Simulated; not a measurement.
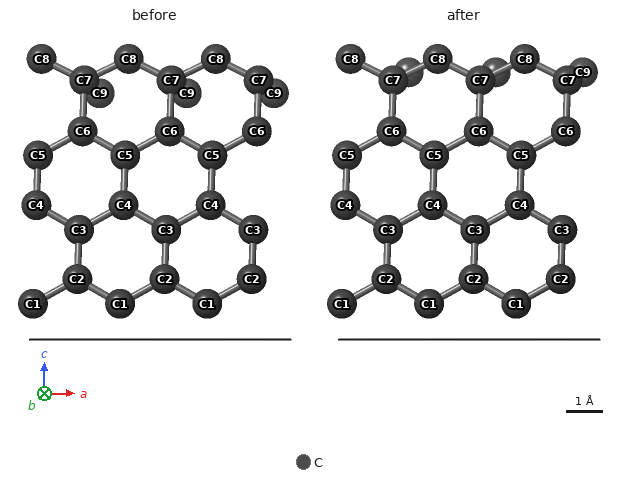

The structure of a slab of composition C (cut from the P6/mmm phase) before (left) and after (right) a constrained relaxation, at one scale.

The picture is a ball-and-stick view of the 3 × 1 repeat of the cell, outlined in the plane, without the vacuum, seen along the b axis.

Case: C over the place (4/6, 2/6) of the surface cell, its height relaxed. The slab is the (1 0 1) face of C with C on it. 8 atoms are held fixed.

Theory: DFT PBEsol, scalar-relativistic, plane waves, PAW. Set-up: plane-wave cutoff 420 eV; k-point mesh 12 × 4 × 1; occupations gaussian; smearing width 0.1 eV; no spin polarisation; dipole correction; atoms relaxed in a fixed cell; force threshold 0.02 eV/Å; at most 25 steps.

**Describe what moved and what it gained.**

The run was cut off at its time limit before the relaxation converged, so the last structure is only a point on the way. The largest move is that of C9, 0.59 Å along the normal (+c). The lattice vectors keep their values. Over 3 geometry steps the energy falls by 93.0 meV per cell of the calculation. Largest force component left free by the constraints: 0.13 eV/Å at the start, 0.18 eV/Å at the end.

Limits of the set-up: the periodic images lie only 2.5 Å apart, so the values are limited by the cell's size.

Run time: the PBEsol relaxation behind this (9 atoms in its input) was stopped at its time limit after 2.8 min of wall time on 2 threads of Intel Xeon at 2.5 GHz (Skylake/Cascade Lake), with a peak memory of 0.81 GiB. The command was `dft run input.yaml --threads 2 --pin off --max-ram 5120MiB --backend cpu --events-out ev --progress --plain --runs-dir out`. The host was shared, and the program was a development build.
